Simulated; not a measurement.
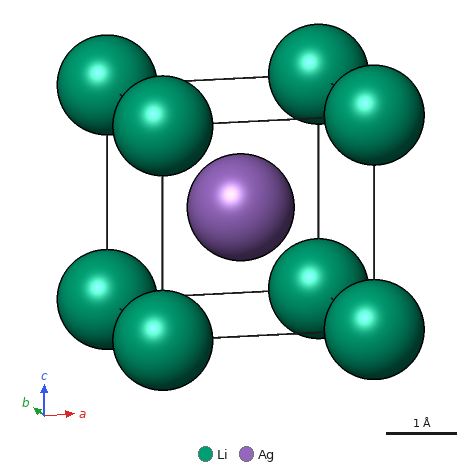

The image is a spheres-only drawing of a crystal, viewed slightly off an axis. The frame is the conventional unit cell; atoms at its boundary are shown with their periodic copies.

The lattice constants are a = 3.168 Å, b = 3.168 Å, c = 3.168 Å, α = 90.00°, β = 90.00°, γ = 90.00°.

Count the atoms and give the formula.

Answer. LiAg. The cell holds 1 Li, 1 Ag, counting shared atoms by their share.

Give the space group.

Answer. Pm-3m (No. 221), with Li on 1a and Ag on 1b.

Which prototype does it follow?

Answer. Caesium chloride (CsCl, B2) type.

The cell started as a structure as deposited in the Crystallography Open Database. Earlier steps of the study may have refined or changed the cell and positions. An electronic-structure calculation with the program was run on it.

The PBEsol single point behind this (16 atoms in its input) needed 1.6 s of wall time on 4 threads of Arm Neoverse N1. The host was shared, so the time is rough. The program was a development build.
